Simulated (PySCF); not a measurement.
**Density-of-states run, with input and output: Sn₂Ir (part 1 of 3)**

Sn₂Ir (3 atoms in the cell), computed with Kohn-Sham DFT of a periodic cell in Gaussian orbitals, PBE, DZVP-MOLOPT-SR/GTH-PBE, no spin polarisation (PySCF 2.14.0).

The structure derives from an entry of the Crystallography Open Database.

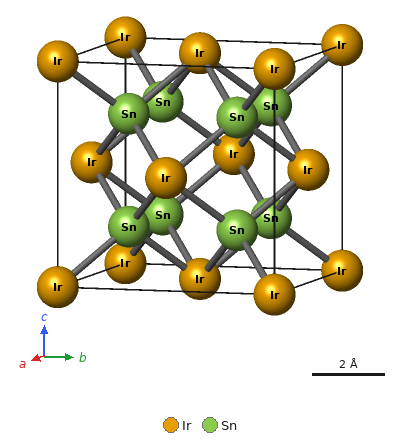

**Figure 1.** The structure as given in the input (ball-and-stick view of the cell 4 times as large as that of the calculation, set on its symmetry axes, seen slightly off an axis). An atom can appear more than once, as a periodic image. Near neighbours in the periodic cell (some may lie outside the picture): Ir has 8 Sn at 2.74 Å; Sn has 4 Ir at 2.74 Å.

Input file
```python
import json
import numpy as np
from pyscf.pbc import gto, scf, dft, df

cell = gto.Cell()
cell.basis = {'Ir': 'DZVP-MOLOPT-SR-GTH-q17', 'Sn': 'DZVP-MOLOPT-SR-GTH-q4'}
cell.pseudo = {'Ir': 'GTH-PBE-q17', 'Sn': 'GTH-PBE-q4'}
cell.fromfile('Sn2Ir.xyz')
cell.ke_cutoff = 101  # hartree
cell.exp_to_discard = 0.02
cell.precision = 1e-08
cell.space_group_symmetry = True
cell.symmorphic = False
cell.max_memory = 5880  # MB
cell.verbose = 4
cell.build()

res = {}
kpts = cell.make_kpts([8, 8, 8], space_group_symmetry=True, time_reversal_symmetry=True)
cell.space_group_symmetry = False  # the mesh holds the operations; no search on the supercells of the integral code
mf = dft.KRKS(cell, kpts, xc='pbe')
mf = mf.multigrid_numint()
mf = mf.smearing(sigma=0.00183747, method='fermi')  # hartree
mf.conv_tol = 1e-07
mf.max_cycle = 60

mf.kernel()
res.update(converged=bool(mf.converged), e_tot=mf.e_tot, nelec=cell.nelectron, nao=cell.nao, mesh=list(map(int, cell.mesh)), a=cell.lattice_vectors().tolist(), coords=cell.atom_coords().tolist(),
           mo_energy=[np.real(x).tolist() for x in mf.mo_energy], mo_occ=[np.real(x).tolist() for x in mf.mo_occ])
res.update(e_free=mf.e_free, e_zero=mf.e_zero)
res.update(kpts=kpts.kpts_scaled_ibz.tolist(), weights=kpts.weights_ibz.tolist())
res['parts'] = {k: float(np.real(v)) for k, v in mf.scf_summary.items() if np.isscalar(v)}
json.dump(res, open('results.json', 'w'))
if not mf.converged:
    raise SystemExit('SCF not converged')

print('levels (eV)')
for i, kp in enumerate(res['kpts'][:40]):
    print('k %7.4f %7.4f %7.4f  ' % tuple(kp), ' '.join('%.3f' % (x * 27.211386) for x in res['mo_energy'][i][:18]))

mf = mf.to_khf()  # unfold to the whole mesh
kpts = mf.kpts
# Mulliken populations
dm, s = np.asarray(mf.make_rdm1()), np.asarray(mf.get_ovlp())
sites = cell.aoslice_by_atom()[:, 2:]
tot = np.einsum('kij,kji->i', dm, s).real / len(kpts)
res['mulliken'] = [cell.atom_charge(i) - tot[a0:a1].sum() for i, (a0, a1) in enumerate(sites)]
print('Mulliken charges', np.round(res['mulliken'], 5))

# density of states, Gaussians of 0.15 eV
e = np.asarray(mf.mo_energy).real.reshape(1, -1) * 27.211386
ef = mf.get_fermi()
ef = np.max(ef) * 27.211386
x = np.arange(-15, 10.01, 0.1) + round(ef, 1)
dos = np.exp(-((x[:, None, None] - e) / 0.15) ** 2 / 2).sum(-1).T / (0.15 * np.sqrt(2 * np.pi) * len(kpts)) * 2
res.update(dos_e=x.tolist(), dos=dos.tolist())
for a, b in zip(x[::5], dos.T[::5]):
    print('%8.2f' % a, ' '.join('%9.4f' % y for y in b))

# density on a uniform mesh
grids = dft.gen_grid.UniformGrids(cell)
grids.mesh = [25, 25, 25]
grids.build()
ni = dft.numint.KNumInt()
rho = [ni.get_rho(cell, x, grids, kpts) for x in [dm]]
np.save('rho.npy', np.reshape(rho, (-1, *grids.mesh)))
res['done'] = True
json.dump(res, open('results.json', 'w'))
```

File Sn2Ir.xyz
```
3
Lattice="0.0000000000 3.1690000000 3.1690000000 3.1690000000 0.0000000000 3.1690000000 3.1690000000 3.1690000000 0.0000000000" Properties=species:S:1:pos:R:3 pbc="T T T"
Ir     0.0000000000      0.0000000000      0.0000000000
Sn     4.7535000000      4.7535000000      4.7535000000
Sn     1.5845000000      1.5845000000      1.5845000000
```

Run as:
```bash
OMP_NUM_THREADS=4 python -u run.py > log
```

What the program printed
```
UserWarning: Electron number 25 and spin 0 are not consistent in cell

  warnings.warn('Electron number %d and spin %d are not consistent '
Discarded 0 diffused primitive functions, 0 contracted functions
time reversal: False
k-points in IBZ                         weights
  0:  0.000000,  0.000000,  0.000000    1/512
  1:  0.500000,  0.500000,  0.000000    3/512
  2:  0.500000,  0.500000,  0.500000    4/512
  3:  0.625000,  0.625000,  0.000000    6/512
  4:  0.625000,  0.625000,  0.625000    8/512
  5:  0.750000,  0.375000,  0.375000    12/512
  6:  0.750000,  0.500000,  0.250000    6/512
  7:  0.750000,  0.750000,  0.000000    6/512
  8:  0.750000,  0.750000,  0.250000    24/512
  9:  0.750000,  0.750000,  0.375000    24/512
 10:  0.750000,  0.750000,  0.500000    12/512
 11:  0.750000,  0.750000,  0.750000    8/512
 12:  0.875000,  0.500000,  0.375000    12/512
 13:  0.875000,  0.500000,  0.500000    24/512
 14:  0.875000,  0.625000,  0.250000    24/512
 15:  0.875000,  0.625000,  0.375000    48/512
 16:  0.875000,  0.625000,  0.500000    24/512
 17:  0.875000,  0.625000,  0.625000    24/512
 18:  0.875000,  0.750000,  0.375000    24/512
 19:  0.875000,  0.750000,  0.500000    48/512
 20:  0.875000,  0.750000,  0.625000    24/512
 21:  0.875000,  0.875000,  0.000000    6/512
 22:  0.875000,  0.875000,  0.125000    24/512
 23:  0.875000,  0.875000,  0.250000    24/512
 24:  0.875000,  0.875000,  0.375000    24/512
 25:  0.875000,  0.875000,  0.500000    24/512
 26:  0.875000,  0.875000,  0.625000    24/512
 27:  0.875000,  0.875000,  0.750000    12/512
 28:  0.875000,  0.875000,  0.875000    8/512

******** <class 'pyscf.pbc.scf.smearing.SmearingKsymAdaptedKRKS'> ********
method = SmearingKsymAdaptedKRKS
initial guess = minao
damping factor = 0
level_shift factor = 0
DIIS = <class 'pyscf.scf.diis.CDIIS'>
diis_start_cycle = 1
diis_space = 8
diis_damp = 0
SCF conv_tol = 1e-07
SCF conv_tol_grad = None
SCF max_cycles = 60
direct_scf = True
direct_scf_tol = 1e-13

******** PBC SCF flags ********
N kpts (BZ) = 512
N kpts (IBZ) = 29
Exchange divergence treatment (exxdiv) = ewald
    madelung (= occupied orbital energy shift) = 0.047850357463563434
    Total energy shift due to Ewald probe charge = -1/2 * Nelec*madelung = -0.598129468295
DF object = <pyscf.pbc.df.fft.FFTDF object>
XC functionals = pbe
small_rho_cutoff = 0
Uniform grid, mesh = [41 41 41]
Set gradient conv threshold to 0.000316228
nelec by numeric integration = 25.000000000000032
init E= -112.359292080495
    sigma = 0.00183747  Optimized mu = 0.479550062158  entropy = 0.491035653235
nelec by numeric integration = 25.000000000000938
    Total E(T) = -111.442329559311  Free energy = -111.443231822593  E0 = -111.442780690952
cycle= 1 E= -111.442329559311  delta_E= 0.917  |g|= 8.45  |ddm|= 29.4
    sigma = 0.00183747  Optimized mu = 0.334359099861  entropy = 0.151408865487
nelec by numeric integration = 24.99999999999602
    Total E(T) = -108.797481698442  Free energy = -108.79775990769  E0 = -108.797620803066
cycle= 2 E= -108.797481698442  delta_E= 2.64  |g|= 15.9  |ddm|= 56.2
    sigma = 0.00183747  Optimized mu = 0.403712275877  entropy = 0.246849926064
nelec by numeric integration = 25.0000000000325
    Total E(T) = -112.400009173  Free energy = -112.400462752334  E0 = -112.400235962667
cycle= 3 E= -112.400009173  delta_E= -3.6  |g|= 2.14  |ddm|= 49.3
    sigma = 0.00183747  Optimized mu = 0.415450549477  entropy = 0.341274751647
nelec by numeric integration = 25.000000000023864
    Total E(T) = -112.468278765119  Free energy = -112.468905847237  E0 = -112.468592306178
cycle= 4 E= -112.468278765119  delta_E= -0.0683  |g|= 0.112  |ddm|= 5.03
    sigma = 0.00183747  Optimized mu = 0.413757252559  entropy = 0.339367085336
nelec by numeric integration = 25.0000000000248
    Total E(T) = -112.46837589615  Free energy = -112.468999472989  E0 = -112.46868768457
cycle= 5 E= -112.46837589615  delta_E= -9.71e-05  |g|= 0.0968  |ddm|= 0.706
    sigma = 0.00183747  Optimized mu = 0.414235592792  entropy = 0.340696054411
nelec by numeric integration = 25.000000000024606
    Total E(T) = -112.468511878537  Free energy = -112.469137897316  E0 = -112.468824887926
cycle= 6 E= -112.468511878537  delta_E= -0.000136  |g|= 0.0104  |ddm|= 0.214
    sigma = 0.00183747  Optimized mu = 0.414321448244  entropy = 0.340769310538
nelec by numeric integration = 25.000000000024603
    Total E(T) = -112.4685133726  Free energy = -112.469139525985  E0 = -112.468826449292
cycle= 7 E= -112.4685133726  delta_E= -1.49e-06  |g|= 8e-05  |ddm|= 0.0243
    sigma = 0.00183747  Optimized mu = 0.414318811966  entropy = 0.340772997554
nelec by numeric integration = 25.000000000024574
    Total E(T) = -112.468513365942  Free energy = -112.469139526102  E0 = -112.468826446022
cycle= 8 E= -112.468513365942  delta_E= 6.66e-09  |g|= 2.56e-06  |ddm|= 0.000373
    sigma = 0.00183747  Optimized mu = 0.414318877595  entropy = 0.34077313295
nelec by numeric integration = 25.00000000002457
    Total E(T) = -112.468513365692  Free energy = -112.469139526101  E0 = -112.468826445897
Extra cycle  E= -112.468513365692  delta_E= 2.5e-10  |g|= 9.75e-06  |ddm|= 2.92e-05
converged SCF energy = -112.468513365692
levels (eV)
k  0.0000  0.0000  0.0000   -80.013 -38.316 -38.316 -38.316 -0.294 6.863 6.863 6.863 9.068 9.132 9.132 14.977 14.977 14.977 15.328 15.328 15.328 16.051
k  0.5000  0.5000  0.0000   -80.012 -38.323 -38.319 -38.319 2.996 4.308 4.819 8.288 8.288 8.847 8.847 9.077 9.423 12.697 14.636 19.750 19.750 19.811
k  0.5000  0.5000  0.5000   -80.013 -38.323 -38.317 -38.317 2.066 3.058 7.459 7.459 8.413 9.278 9.278 11.135 11.135 12.685 14.006 15.458 15.458 21.210
k  0.6250  0.6250  0.0000   -80.012 -38.322 -38.318 -38.318 1.929 4.516 6.204 7.700 7.700 9.379 9.395 9.777 9.777 12.442 14.678 18.476 18.699 18.699
k  0.6250  0.6250  0.6250   -80.013 -38.322 -38.317 -38.317 1.313 3.893 7.397 7.397 8.912 9.090 9.090 11.665 11.665 12.371 14.147 15.475 15.475 19.063
k  0.7500  0.3750  0.3750   -80.012 -38.322 -38.320 -38.318 3.273 3.499 5.421 7.333 8.196 8.597 9.146 9.810 10.147 13.243 16.072 17.180 17.328 19.987
k  0.7500  0.5000  0.2500   -80.012 -38.321 -38.321 -38.319 3.519 3.519 5.527 6.333 8.788 8.788 8.858 9.344 10.546 14.728 14.728 16.945 17.473 18.715
k  0.7500  0.7500  0.0000   -80.013 -38.319 -38.317 -38.317 0.715 5.138 7.201 7.201 7.967 9.275 10.647 11.275 11.275 11.551 14.907 16.597 17.177 17.177
k  0.7500  0.7500  0.2500   -80.012 -38.322 -38.319 -38.318 2.296 3.774 6.537 7.477 7.703 8.964 9.178 10.276 10.363 13.048 16.245 16.487 16.881 17.835
k  0.7500  0.7500  0.3750   -80.012 -38.322 -38.320 -38.318 2.581 3.446 6.348 7.516 7.942 8.633 9.373 9.933 10.849 13.406 15.483 16.348 17.579 18.725
k  0.7500  0.7500  0.5000   -80.013 -38.321 -38.319 -38.317 1.636 4.119 6.654 7.913 8.228 8.366 9.432 10.112 11.754 13.755 14.111 15.887 17.553 18.387
k  0.7500  0.7500  0.7500   -80.013 -38.319 -38.316 -38.316 0.448 5.045 7.192 7.192 8.976 8.976 10.235 11.499 12.759 12.759 14.648 15.528 15.528 17.723
k  0.8750  0.5000  0.3750   -80.012 -38.322 -38.319 -38.319 3.133 4.031 5.064 7.210 8.516 8.852 8.852 9.331 10.084 13.176 15.242 17.251 19.008 20.392
k  0.8750  0.5000  0.5000   -80.012 -38.322 -38.319 -38.319 2.692 4.181 5.407 7.697 8.017 8.917 9.051 9.657 9.740 12.847 14.969 18.371 18.431 19.555
k  0.8750  0.6250  0.2500   -80.012 -38.321 -38.320 -38.318 2.694 3.673 6.196 6.847 8.321 8.522 9.449 9.589 10.781 14.146 14.704 17.204 17.454 18.585
k  0.8750  0.6250  0.3750   -80.012 -38.322 -38.320 -38.319 2.997 3.636 5.849 6.801 8.282 8.871 9.047 9.631 10.487 13.666 15.683 16.362 18.158 19.006
k  0.8750  0.6250  0.5000   -80.012 -38.322 -38.319 -38.318 2.127 4.214 6.372 7.186 7.946 8.860 9.417 9.685 10.550 13.016 15.280 16.579 17.940 19.162
k  0.8750  0.6250  0.6250   -80.013 -38.321 -38.318 -38.318 1.383 4.573 7.130 7.438 7.555 9.327 9.348 10.520 10.780 12.415 15.130 17.077 17.349 17.371
k  0.8750  0.7500  0.3750   -80.012 -38.322 -38.319 -38.318 2.593 3.263 6.885 7.091 7.949 9.028 9.115 10.118 10.792 13.551 14.813 16.918 17.181 18.452
k  0.8750  0.7500  0.5000   -80.013 -38.322 -38.319 -38.318 1.807 3.991 6.902 7.495 7.902 8.776 9.384 10.154 11.238 13.353 14.820 16.558 16.754 17.844
k  0.8750  0.7500  0.6250   -80.013 -38.320 -38.318 -38.317 0.948 4.750 7.011 7.486 8.164 9.267 9.584 10.718 11.932 12.541 15.080 16.118 16.157 17.515
k  0.8750  0.8750  0.0000   -80.013 -38.317 -38.316 -38.316 -0.043 6.109 6.941 6.941 8.873 9.173 10.079 13.077 13.104 13.104 15.518 15.596 16.098 16.098
k  0.8750  0.8750  0.1250   -80.013 -38.319 -38.317 -38.317 0.394 5.308 7.098 7.136 8.592 9.184 10.644 11.273 12.124 12.709 15.372 15.837 16.202 16.272
k  0.8750  0.8750  0.2500   -80.013 -38.321 -38.317 -38.317 1.169 4.298 7.314 7.330 8.428 9.187 9.249 11.250 11.438 12.564 15.228 15.859 16.097 16.896
k  0.8750  0.8750  0.3750   -80.013 -38.323 -38.318 -38.317 2.101 3.284 7.257 7.518 8.068 9.094 9.249 10.783 10.878 12.901 14.883 15.842 16.049 18.617
k  0.8750  0.8750  0.5000   -80.013 -38.322 -38.318 -38.317 1.803 3.589 7.121 7.615 8.312 8.860 9.332 10.544 11.478 13.021 14.415 15.634 16.423 18.889
k  0.8750  0.8750  0.6250   -80.013 -38.320 -38.318 -38.317 0.875 4.618 7.022 7.485 8.662 9.183 9.472 10.944 12.590 12.706 14.247 15.500 16.735 17.501
k  0.8750  0.8750  0.7500   -80.013 -38.318 -38.317 -38.316 0.205 5.544 6.953 7.173 8.835 9.114 10.610 11.315 12.705 13.764 14.732 15.409 16.465 16.877
k  0.8750  0.8750  0.8750   -80.013 -38.317 -38.316 -38.316 -0.107 6.173 6.959 6.959 9.064 9.064 9.856 12.727 13.986 13.986 15.355 15.585 15.585 16.812
Mulliken charges [-1.25465  0.62732  0.62732]

WARN: Occupied band above Fermi level:
k=10, mo_e=[-2.940417 -1.408184 -1.408113 -1.408111  0.014483  0.195071  0.260862
  0.26223   0.315747  0.33752   0.391165  0.414265  0.44554   0.467041
  0.564902  0.582014  0.595417  0.597967  0.697736  0.709441  0.80858
  0.831362  0.937754  1.05433   1.079569  1.209524  1.270109  1.338803
  1.340205  1.442723  1.445688  1.513157  1.53592   1.549133  1.631192
  1.690621  1.71193   1.717039  1.744059  1.805104  1.838327  1.970642
  2.010423  2.22527   2.373738  2.416824  3.049783  3.066049  3.075024
  3.413487  5.267     5.662397], mo_occ=[2.       2.       2.       2.       2.       2.       2.       2.
 2.       2.       1.999993 1.014599 0.       0.       0.       0.
 0.       0.       0.       0.       0.       0.       0.       0.
 0.       0.       0.       0.       0.       0.       0.       0.
 0.       0.       0.       0.       0.       0.       0.       0.
 0.       0.       0.       0.       0.       0.       0.       0.
 0.       0.       0.       0.      ]

WARN: Occupied band above Fermi level:
k=17, mo_e=[-2.940417 -1.408184 -1.408113 -1.408111  0.014483  0.195071  0.260862
  0.26223   0.315747  0.33752   0.391165  0.414265  0.44554   0.467041
  0.564902  0.582014  0.595417  0.597967  0.697736  0.709441  0.80858
  0.831362  0.937754  1.05433   1.079569  1.209524  1.270109  1.338803
  1.340205  1.442723  1.445688  1.513157  1.53592   1.549133  1.631192
  1.690621  1.71193   1.717039  1.744059  1.805104  1.838327  1.970642
  2.010423  2.22527   2.373738  2.416824  3.049783  3.066049  3.075024
  3.413487  5.267     5.662397], mo_occ=[2.       2.       2.       2.       2.       2.       2.       2.
 2.       2.       1.999993 1.014599 0.       0.       0.       0.
 0.       0.       0.       0.       0.       0.       0.       0.
 0.       0.       0.       0.       0.       0.       0.       0.
 0.       0.       0.       0.       0.       0.       0.       0.
 0.       0.       0.       0.       0.       0.       0.       0.
 0.       0.       0.       0.      ]

WARN: Occupied band above Fermi level:
k=18, mo_e=[-2.940413 -1.408207 -1.408136 -1.408135  0.026266  0.1888    0.264629
  0.264629  0.292764  0.340856  0.391254  0.414346  0.414346  0.4245
  0.547812  0.609946  0.631243  0.631243  0.762562  0.762562  0.776785
  0.810959  1.005653  1.04803   1.048031  1.164159  1.223458  1.226647
  1.289948  1.474286  1.474287  1.516017  1.525772  1.525773  1.593624
  1.723983  1.74006   1.775364  1.775365  1.809172  1.869659  1.952924
  1.952924  2.309138  2.309142  2.377841  3.025766  3.036997  3.036999
  3.646601  5.200041  5.654904], mo_occ=[2.       2.       2.       2.       2.       2.       2.       2.
 2.       2.       1.999993 0.992732 0.99262  0.007816 0.       0.
 0.       0.       0.       0.       0.       0.       0.       0.
 0.       0.       0.       0.       0.       0.       0.       0.
 0.       0.       0.       0.       0.       0.       0.       0.
 0.       0.       0.       0.       0.       0.       0.       0.
 0.       0.       0.       0.      ]
```

Cost: the PySCF run behind this (3 atoms in its input) took 18 min (wall time) on 4 threads of Arm Neoverse V2. The host was shared with other jobs.
